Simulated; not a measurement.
Consider CrGa15O24 (cell with a defect).

```
CELL_PARAMETERS angstrom
-5.05761 -2.92002 4.54087
5.05761 -2.92002 4.54087
0.00000 5.84003 4.54087
ATOMIC_POSITIONS crystal
Cr 0.84838 0.84838 0.84838
Ga 0.35538 0.35566 0.85621
Ga 0.35566 0.85621 0.35538
Ga 0.85621 0.35538 0.35566
Ga 0.64207 0.64207 0.64207
Ga 0.14358 0.14319 0.64481
Ga 0.14319 0.64481 0.14358
Ga 0.64481 0.14358 0.14319
Ga 0.14397 0.14397 0.14397
Ga 0.64503 0.64468 0.14497
Ga 0.64468 0.14497 0.64503
Ga 0.14497 0.64503 0.64468
Ga 0.35584 0.35584 0.35584
Ga 0.85696 0.85570 0.35420
Ga 0.85570 0.35420 0.85696
Ga 0.35420 0.85696 0.85570
O 0.25022 0.40216 0.59869
O 0.75108 0.90157 0.59871
O 0.75024 0.40203 0.09883
O 0.25062 0.90181 0.09905
O 0.40216 0.59869 0.25022
O 0.90181 0.09905 0.25062
O 0.90157 0.59871 0.75108
O 0.40203 0.09883 0.75024
O 0.59869 0.25022 0.40216
O 0.09883 0.75024 0.40203
O 0.09905 0.25062 0.90181
O 0.59871 0.75108 0.90157
O 0.75096 0.59841 0.40222
O 0.24994 0.09864 0.40188
O 0.25112 0.59886 0.90157
O 0.75139 0.09783 0.90155
O 0.40222 0.75096 0.59841
O 0.90157 0.25112 0.59886
O 0.90155 0.75139 0.09783
O 0.40188 0.24994 0.09864
O 0.59841 0.40222 0.75096
O 0.09783 0.90155 0.75139
O 0.09864 0.40188 0.24994
O 0.59886 0.90157 0.25112
```

Spin-polarised.

Computed with an electronic-structure code, DFT PBE, scalar-relativistic, plane waves, PAW.

### What will maps of the valence pseudo-density, electron localisation function and spin density show?

Ga–O (1.94 Å): ρ at the midpoint is about 0.68 e/Å³; the ELF peaks at about 0.85 in the valence shell of O, 0.6 Å from its nucleus, and is about 0.35 at the midpoint.
Cr–O (1.99 Å): ρ at the midpoint is about 0.61 e/Å³; the ELF peaks at about 0.85 in the valence shell of O, 0.6 Å from its nucleus, and is about 0.20 at the midpoint: no localised pair shows between them.
Cr–O (2.03 Å): ρ at the midpoint is about 0.55 e/Å³; the ELF peaks at about 0.85 in the valence shell of O, 0.6 Å from its nucleus, and is about 0.20 at the midpoint; no shared electron pair shows on this line.
The spin density sits on Cr: +2.4 μB in one cell of 40 atoms: a single local moment. The cell of the calculation (40 atoms) carries 3.0 μB of net spin moment.

### Does the calculation give a band gap?

It is gapped, with a Kohn–Sham gap of 2.3 eV on the k-point mesh, an upper bound to the gap of this method.

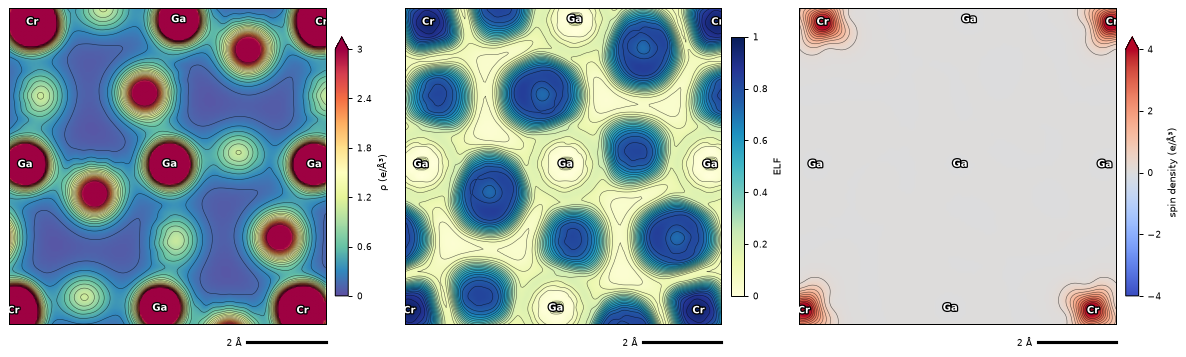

Computed valence pseudo-density, electron localisation function and spin density on the (100) plane of the calculation cell, in this order. Atoms just off the plane (O, 0.4 Å away) can leave unmarked features too.

The density is the valence pseudo-density of a PAW calculation; it isn't the true density close to the nuclei.

Cost: the PBE relaxation behind this (40 atoms in its input) took 29 s of wall time on 4 threads of AMD EPYC 9R45 (Zen 5), with a peak memory of 1.9 GiB. The command was `dft run input.yaml --threads 4 --pin off --max-ram 10240MiB --backend cpu --events-out ev --progress --plain --runs-dir out`. The host was shared, so the time is rough. The program was a development build.
